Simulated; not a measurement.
**Single-point calculation, with input and output: Co₃O₄**

- system: Co₃O₄ (Fd-3m, 14 atoms in the cell)
- method: DFT r2SCAN, scalar-relativistic, plane waves, PAW, no spin polarisation

The structure derives from an entry of the Crystallography Open Database. Figures and captions count atoms from 1; the log counts them from 0 in places.

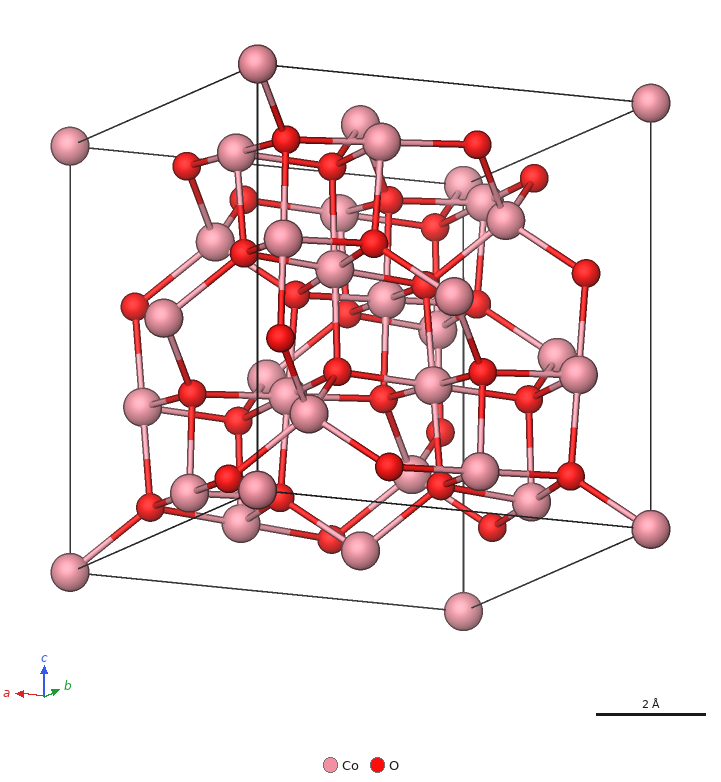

**Figure 1.** The structure (ball-and-stick view of the cell 4 times as large as that of the calculation, set on its symmetry axes, seen at an oblique angle). Near neighbours in the crystal (not all of them lie inside the picture): Co has 6 O at 1.91 Å; Co has 4 O at 1.93 Å; O has 4 Co at 1.91 to 1.93 Å.

**Input file**
```yaml
crystal:
  lattice:
    - [0.0, 4.022314131, 4.022314131]
    - [4.022314131, 0.0, 4.022314131]
    - [4.022314131, 4.022314131, 0.0]
  atoms:
    - { symbol: Co, position: [0.625, 0.625, 0.625] }
    - { symbol: Co, position: [0.125, 0.625, 0.625] }
    - { symbol: Co, position: [0.625, 0.625, 0.125] }
    - { symbol: Co, position: [0.625, 0.125, 0.625] }
    - { symbol: Co, position: [0.0, 0.0, 0.0] }
    - { symbol: Co, position: [0.25, 0.25, 0.25] }
    - { symbol: O, position: [0.3883187179, 0.3883187179, 0.3883187179] }
    - { symbol: O, position: [0.4149561537, 0.8616812821, 0.8616812821] }
    - { symbol: O, position: [0.3883187179, 0.3883187179, 0.8350438463] }
    - { symbol: O, position: [0.8616812821, 0.4149561537, 0.8616812821] }
    - { symbol: O, position: [0.8350438463, 0.3883187179, 0.3883187179] }
    - { symbol: O, position: [0.8616812821, 0.8616812821, 0.8616812821] }
    - { symbol: O, position: [0.3883187179, 0.8350438463, 0.3883187179] }
    - { symbol: O, position: [0.8616812821, 0.8616812821, 0.4149561537] }
basis:
  ecutwfc: 500
  ecutrho_ratio: 4
kpoints:
  mp_grid: { grid: [8, 8, 8] }
hamiltonian:
  xc: r2scan
scf:
  occupations: { method: gaussian, width: 0.05 }
output:
  forces: true
  stress: true
  eigenvalues: true
```

Machine: 8 threads of Intel Xeon @ 2.10GHz (Emerald Rapids), 189 GiB of memory available, shared host.

Command:
```bash
dft run input.yaml --threads 8 --pin off --max-ram 22528MiB --backend cpu --events-out ev --progress --plain --runs-dir out
```

**Log**
```
Engine: dft, x86_64-unknown-linux-gnu
Pseudopotentials: kind: paw
Pseudopotential: Co, paw, valence charge 17, recommended cutoff 500 eV (meta_gga), Co.paw
Pseudopotential: O, paw, valence charge 6, recommended cutoff 500 eV (meta_gga), O.paw
Functional definition: r2SCAN
  parameter k0 = 0.174
  parameter k1 = 0.065
  parameter a1 = 4.9479
  exchange = r2scan_x(k0 = k0, k1 = k1, a1 = a1)
  correlation = r2scan_c
Crystal: 14 atoms, lattice volume = 130.154 Å³
Basis set: ecut = 500 eV, 3287 PW (Γ), exchange–correlation on 180×180×180 points (64 copies of the dense FFT grid, shifted against one another)
Bands: 90, of which v1, the nominal top of the filled ones, is band 75 counted from 1 (74 counted from 0)
Symmetry: 48 space group operations
Space group: Fd-3m (ITA 227), of the structure as read, at distance tolerance 5.1e-5 Å
k-points: 29 of 512
Non-local potential: Co, projectors of the file, l = 0: 3, l = 1: 2, l = 2: 3, l = 3: 1
Non-local potential: O, projectors of the file, l = 0: 2, l = 1: 2, l = 2: 1
PAW form: soft (Blöchl's): semilocal exchange-correlation on the pseudo side does not see the compensation charge
PAW frozen core: Co, regenerated for the run's functional (the file was generated under x = pbe(κ = 0.804, μ = 0.2195149727645171), c = pbe(β = 0.06672455060314922))
PAW frozen core: O, regenerated for the run's functional (the file was generated under x = pbe(κ = 0.804, μ = 0.2195149727645171), c = pbe(β = 0.06672455060314922))
PAW one-centre angular grid: Co, 590 points (default); XC on 160 Gauss nodes
PAW one-centre angular grid: O, 302 points (default); XC on 160 Gauss nodes
Initial density: superposition of atomic densities (neutral atoms: chi_scale 0, normalization atom), corrected by the library's trained network
Initial wavefunctions: pseudopotential atomic-orbital guess
Functional: x = r2scan, c = r2scan; τ floored in thin density (d = 2e-4 eV/Å³)
SCF iter   1: F=—  HF=-35331.541087 eV  |F-HF|=—  |Δ(HF+E_count)|=         —  Δρ=2.27e-2  dr2=4.30e-1  dr2_τ=1.02e0  ethr=1.77e-3  ⟨swp⟩=6.2  Hψ=8886  notcnv=0  defer=3
preconditioner: auto → LDOS  [metal: Δε(μ)=0.025 eV  Ē_g=9.597 eV  σ=0.050 eV  W_gap=0.27  n_scr=58 (ndim 8)  ℏωp=32.9 eV  f_vac=0.027  D(μ)=11.66/eV (n_scr^D=136)  β→1.0]
SCF iter   2: F=—  HF=-35332.177080 eV  |F-HF|=—  |Δ(HF+E_count)|=   6.36e-1  Δρ=8.44e-3  dr2=4.37e-2  dr2_τ=9.26e-3  ethr=2.87e-4  ⟨swp⟩=2.1  Hψ=4781  notcnv=0  defer=143
SCF iter   3: F=—  HF=-35332.181702 eV  |F-HF|=—  |Δ(HF+E_count)|=   4.62e-3  Δρ=9.34e-3  dr2=6.61e-2  dr2_τ=1.43e-3  ethr=2.91e-5  ⟨swp⟩=2.0  Hψ=4935  notcnv=0  defer=143
SCF iter   4: F=—  HF=-35332.170950 eV  |F-HF|=—  |Δ(HF+E_count)|=   1.08e-2  Δρ=1.76e-3  dr2=3.26e-3  dr2_τ=1.90e-4  ethr=2.91e-5  ⟨swp⟩=2.0  Hψ=4006  notcnv=0  defer=143
SCF iter   5: F=—  HF=-35332.171026 eV  |F-HF|=—  |Δ(HF+E_count)|=   7.64e-5  Δρ=1.57e-3  dr2=2.63e-3  dr2_τ=1.21e-4  ethr=2.17e-6  ⟨swp⟩=1.4  Hψ=2515  notcnv=0  defer=143
SCF iter   6: F=—  HF=-35332.170966 eV  |F-HF|=—  |Δ(HF+E_count)|=   5.96e-5  Δρ=7.85e-4  dr2=6.36e-4  dr2_τ=3.14e-5  ethr=1.75e-6  ⟨swp⟩=1.0  Hψ=2467  notcnv=0  defer=143
SCF iter   7: F=—  HF=-35332.170929 eV  |F-HF|=—  |Δ(HF+E_count)|=   3.76e-5  Δρ=2.09e-4  dr2=5.38e-5  dr2_τ=1.47e-6  ethr=4.24e-7  ⟨swp⟩=1.1  Hψ=2471  notcnv=0  defer=143
SCF iter   8: F=—  HF=-35332.171155 eV  |F-HF|=—  |Δ(HF+E_count)|=   2.26e-4  Δρ=7.63e-5  dr2=5.57e-6  dr2_τ=1.12e-7  ethr=3.59e-8  ⟨swp⟩=1.4  Hψ=2567  notcnv=0  defer=143
SCF iter   9: F=—  HF=-35332.171154 eV  |F-HF|=—  |Δ(HF+E_count)|=   2.27e-7  Δρ=2.53e-5  dr2=6.30e-7  dr2_τ=1.73e-8  ethr=3.72e-9  ⟨swp⟩=1.9  Hψ=2561  notcnv=0  defer=143
SCF iter  10: F=-35332.171154 eV  HF=-35332.171154 eV  |F-HF|=2.26e-9  |Δ(HF+E_count)|=   3.55e-8  Δρ=2.00e-6  dr2=2.79e-9  dr2_τ=4.10e-10  ethr=6.67e-11  ⟨swp⟩=8.8  Hψ=10908  notcnv=0
SCF 1 converged in 10 iterations: F = -35332.171154 eV  dr2 = 2.79e-9
  greatest PAW one-centre occupation: 1.003 electrons in one spin orbital (limit 2), on the Co atom at site 5 (counted from 0), in its partial waves of l = 1
```

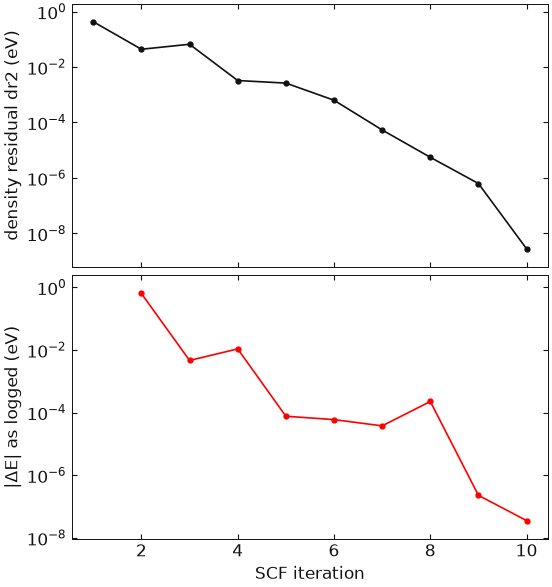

**Figure 2.** Convergence of the self-consistent field: density residual dr2 and size of the energy change against the SCF iteration. The residual falls almost steadily, with no more than small rises.

```
SCF converged after 10 iterations
Free energy (F): -35332.171154 eV
Harris-Foulkes:  -35332.171154 eV  (|F-HF|=2.26e-9)
Internal energy: -35332.156403 eV  (E = F + TS)
E sigma→0 (E₀):  -35332.163779 eV
Entropy (-TS):   -0.014751 eV (-1.054 meV/atom)
Fermi energy:    12.694668 eV
--- Per-component energies (eV) ---
  E_band       = -2136.888617
  E_kinetic    = 4102.186751
  E_local      = -23076.469904  (includes V_loc(G=0)·N_el)
  E_nonlocal   = 3140.227001
  E_hartree    = 9539.227942
  E_xc         = -1520.576779
  E_vxc        = -2201.487603  (∫ρ·V_xc dr)
  E_paw        = -10414.485705  (= ΣΔE_a)
  E_vpaw       = -3317.285555  (= ΣTr[D̂ρ^β])
  E_aug_tail   = 0.008762  (compensation charges beyond the density's cutoff)
  E_vtau       = 137.477812  (kinetic-family band-sum trace: ∫τ·v_τ [+ j·A + Jᵃ·Aᵃ] dr)
  E_ewald      = -17100.247706
  E_core_change = -2.026765  (= ΣΔE_core)
  E_smearing   = -0.014751  (= −TS)
  E_closure    = -0.000000  (closes the sum)
  Σ components = -35332.171154   (vs F -35332.171154, Δ=0.00e0)
--- Forces (eV/Å), atoms counted from 1 ---
  atom   1  Co     0.00000000    -0.00000000     0.00000000
  atom   2  Co     0.00000000     0.00000000     0.00000000
  atom   3  Co     0.00000000    -0.00000000     0.00000000
  atom   4  Co     0.00000000     0.00000000     0.00000000
  atom   5  Co     0.00000000    -0.00000000     0.00000000
  atom   6  Co     0.00000000    -0.00000000     0.00000000
  atom   7  O     -0.36347120    -0.36347120    -0.36347120
  atom   8  O      0.36347120    -0.36347120    -0.36347120
  atom   9  O      0.36347120     0.36347120    -0.36347120
  atom  10  O     -0.36347120     0.36347120    -0.36347120
  atom  11  O     -0.36347120     0.36347120     0.36347120
  atom  12  O      0.36347120     0.36347120     0.36347120
  atom  13  O      0.36347120    -0.36347120     0.36347120
  atom  14  O     -0.36347120    -0.36347120     0.36347120
  max |Σ_I F_I| component: 3.33e-16 eV/Å
--- Stress (GPa, compression-positive) ---
       -6.026835      -0.000000       0.000000
        0.000000      -6.026835      -0.000000
       -0.000000      -0.000000      -6.026835
  P = ⅓ Tr σ = -6.0268 GPa (-60.268 kbar)
--- Band table (eV; the first three rows and the last of 29) ---
  k-point 0: bands = ["-86.3580", "-86.3518", "-86.3518", "-86.3518", "-85.7850", "-85.7848", "-48.3496", "-48.2860", "-48.2860", "-48.2860", "-48.1847", "-48.1847", "-48.1823", "-48.1823", "-48.1823", "-48.1618", "-48.1618", "-48.1618", "-47.6510", "-47.6510", "-47.6510", "-47.6496", "-47.6496", "-47.6496", "-9.5582", "-8.1255", "-7.8181", "-7.8181", "-7.8181", "-7.7634", "-7.7634", "-7.7634", "3.5642", "4.4599", "4.4599", "4.4599", "5.1160", "5.4784", "5.4784", "6.3232", "6.3232", "6.8558", "6.8558", "6.8558", "7.1317", "7.1317", "7.1317", "7.4632", "7.4632", "7.4632", "8.4798", "8.4798", "8.4798", "8.9321", "8.9321", "8.9321", "10.0766", "10.0766", "10.8333", "10.8333", "10.8333", "11.1350", "11.2406", "11.2406", "11.2406", "11.4114", "11.4114", "11.4842", "11.4842", "11.4842", "11.6641", "11.6641", "12.1902", "12.1902", "12.1902", "13.2002", "13.2002", "13.2002", "14.6306", "14.6306", "14.6306", "14.6433", "14.6433", "14.6433", "14.9013", "14.9013", "16.5599", "21.1760", "21.1760", "21.1760"]
  k-point 1: bands = ["-86.3578", "-86.3519", "-86.3518", "-86.3518", "-85.7850", "-85.7848", "-48.3477", "-48.2874", "-48.2857", "-48.2857", "-48.1844", "-48.1844", "-48.1828", "-48.1819", "-48.1819", "-48.1626", "-48.1626", "-48.1618", "-47.6511", "-47.6511", "-47.6510", "-47.6497", "-47.6496", "-47.6496", "-9.5148", "-8.1608", "-7.8508", "-7.8294", "-7.8294", "-7.7579", "-7.7533", "-7.7533", "3.6490", "4.5250", "4.5250", "4.5561", "5.1267", "5.4920", "5.4920", "6.2938", "6.2938", "6.8358", "6.8709", "6.8709", "7.0931", "7.0931", "7.0994", "7.3841", "7.4674", "7.4674", "8.3575", "8.3575", "8.5298", "8.7222", "8.8890", "8.8890", "10.1972", "10.1972", "10.8374", "10.8435", "10.8435", "11.1347", "11.2311", "11.2311", "11.2406", "11.4335", "11.4335", "11.4890", "11.4890", "11.5028", "11.6519", "11.6519", "12.2239", "12.2349", "12.2349", "13.1504", "13.1674", "13.1674", "14.5720", "14.5940", "14.5940", "14.6123", "14.6126", "14.6126", "14.8649", "14.8649", "16.7775", "20.7901", "21.1790", "21.1790"]
  k-point 2: bands = ["-86.3573", "-86.3524", "-86.3518", "-86.3518", "-85.7850", "-85.7848", "-48.3426", "-48.2912", "-48.2851", "-48.2851", "-48.1841", "-48.1840", "-48.1840", "-48.1806", "-48.1806", "-48.1649", "-48.1649", "-48.1618", "-47.6511", "-47.6511", "-47.6509", "-47.6497", "-47.6496", "-47.6496", "-9.3929", "-8.2842", "-7.8859", "-7.8486", "-7.8486", "-7.7673", "-7.7365", "-7.7365", "3.8799", "4.7030", "4.7030", "4.8131", "5.1434", "5.5309", "5.5309", "6.2013", "6.2013", "6.7796", "6.9079", "6.9079", "7.0217", "7.0217", "7.0289", "7.1950", "7.4185", "7.4185", "8.1098", "8.1098", "8.2178", "8.6438", "8.8362", "8.8362", "10.4267", "10.4267", "10.8165", "10.8670", "10.8670", "11.1072", "11.1922", "11.1922", "11.2406", "11.4029", "11.4029", "11.5592", "11.5702", "11.5702", "11.6702", "11.6702", "12.3378", "12.3378", "12.3418", "13.0454", "13.0743", "13.0743", "14.4129", "14.4799", "14.4799", "14.5356", "14.5356", "14.5373", "14.8119", "14.8119", "17.3432", "20.2814", "21.2877", "21.2877"]
  k-point 28: bands = ["-86.3549", "-86.3549", "-86.3518", "-86.3518", "-85.7849", "-85.7849", "-48.3165", "-48.3165", "-48.2827", "-48.2827", "-48.1857", "-48.1857", "-48.1791", "-48.1791", "-48.1731", "-48.1731", "-48.1675", "-48.1675", "-47.6512", "-47.6512", "-47.6503", "-47.6503", "-47.6495", "-47.6495", "-8.7884", "-8.7884", "-8.0633", "-8.0633", "-7.7321", "-7.7321", "-7.7250", "-7.7250", "4.8321", "4.8321", "5.3090", "5.3090", "5.6892", "5.6892", "5.9054", "5.9054", "5.9469", "5.9469", "6.5861", "6.5861", "6.8818", "6.8818", "6.9122", "6.9122", "7.2733", "7.2733", "7.7862", "7.7862", "8.3920", "8.3920", "8.4785", "8.4785", "10.7896", "10.7896", "10.8929", "10.8929", "11.0042", "11.0042", "11.1086", "11.1086", "11.2521", "11.2521", "11.4304", "11.4304", "11.7407", "11.7407", "11.8497", "11.8497", "12.6087", "12.6087", "12.7025", "12.7025", "12.7406", "12.7406", "14.1351", "14.1351", "14.1708", "14.1708", "14.3725", "14.3725", "14.6081", "14.6081", "19.7398", "19.7398", "21.1886", "21.1886"]
```

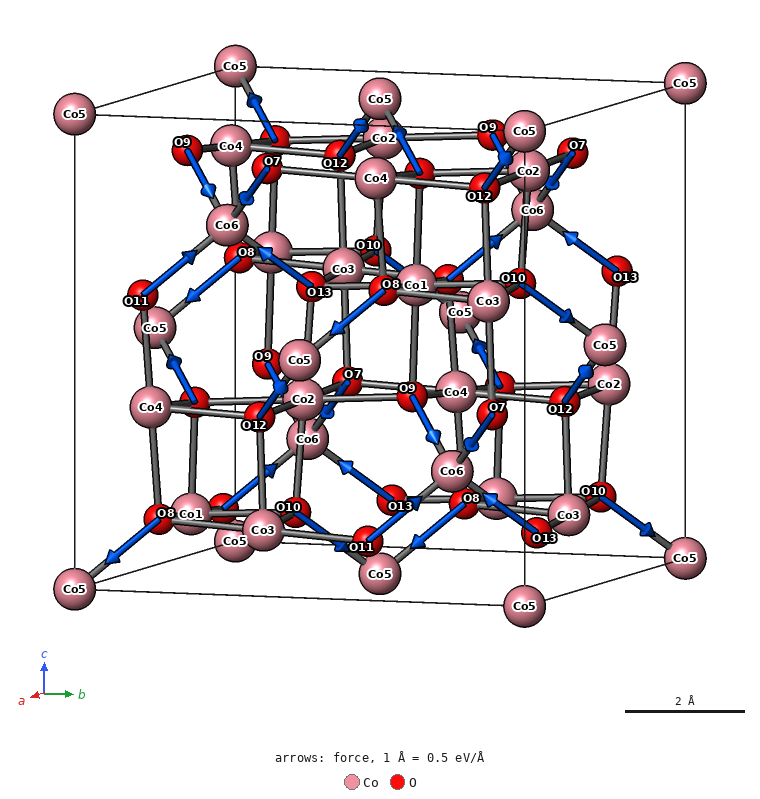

**Figure 3.** Forces on the atoms as blue arrows (ball-and-stick view of the cell 4 times as large as that of the calculation, set on its symmetry axes, seen slightly off an axis; atoms are numbered from 1 in the order of the input). The largest act on all 8 O atoms (0.63 eV/Å). The geometry is not a stationary point of this energy.

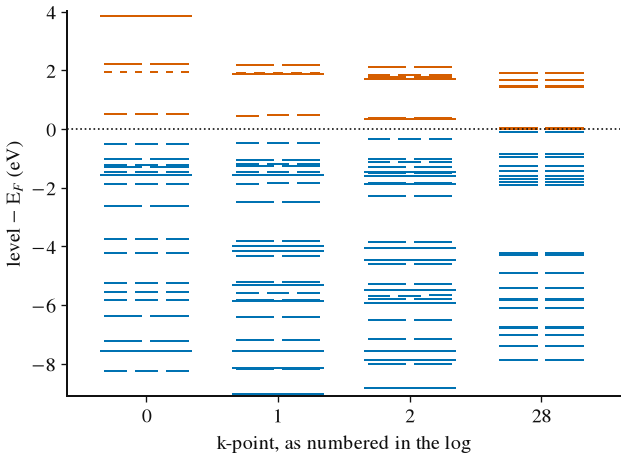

**Figure 4.** Kohn–Sham levels near the Fermi level (dotted) at the few k-points that the log prints; levels within 0.02 eV of each other stand side by side. The system is metallic on the full mesh.

**Key numbers**

- outcome: converged
- space group (tolerance 0.01 Å): Fd-3m (227)
- electrons treated: 150
- free energy: −35332.1712 eV
- Fermi energy: 12.695 eV
- gap on the k-point mesh: none (metallic)
- pressure: −6.03 GPa
- largest force (length of the vector): 0.630 eV/Å
- wall time: 9.1 s (CPU time 53 s)
- peak memory: 1.4 GiB

The run has no spin polarisation, so a magnetic state may lie lower. The cell is under a tension of 6.0 GPa at this level, so it is not at its volume of zero pressure.
